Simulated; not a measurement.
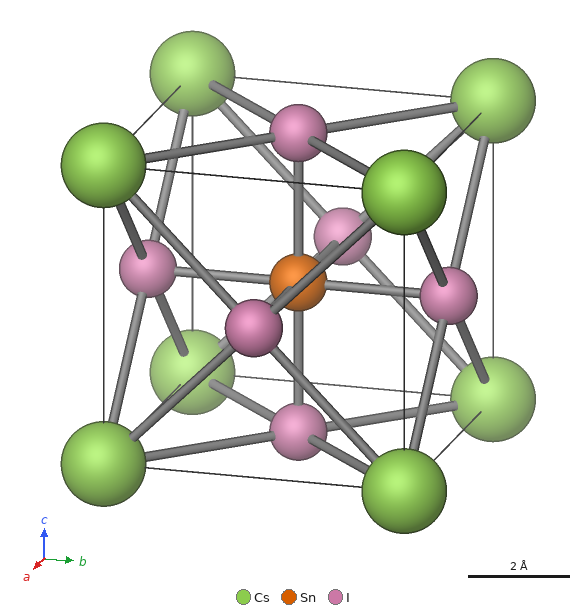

Crystal structure, ball-and-stick style, seen from a general direction. The parallelepiped is the conventional unit cell. Cell: a = 6.241 Å, b = 6.241 Å, c = 6.241 Å, α = 90.00°, β = 90.00°, γ = 90.00°.

Summary of the structure:

Formula: CsSnI3. The symmetry is that of Pm-3m (No. 221), on a primitive cubic lattice. It belongs to the family called cubic perovskite. It has 5 atoms to the cell (1 Cs, 1 Sn, 3 I). The coordination shell of Cs holds twelve I in a cuboctahedral arrangement at about 4.4 Å. Sn is linked to six I in an octahedral arrangement at about 3.1 Å. Each I atom has four Cs and two Sn in a distorted octahedral arrangement (about 4.4 Å to Cs, 3.1 Å to Sn) around it. The bonds build a three-dimensional framework.

Provenance: a measured structure from the Crystallography Open Database. Earlier steps of the study may have refined or changed the cell and positions. A calculation with the program used it as input.

A run of the calculation behind this (5 atoms in its input) needed 43 s on one NVIDIA H100 GPU, with 2 threads of AMD EPYC 7R13 (Zen 3). The host was shared, so the time is rough. The program was a development build.
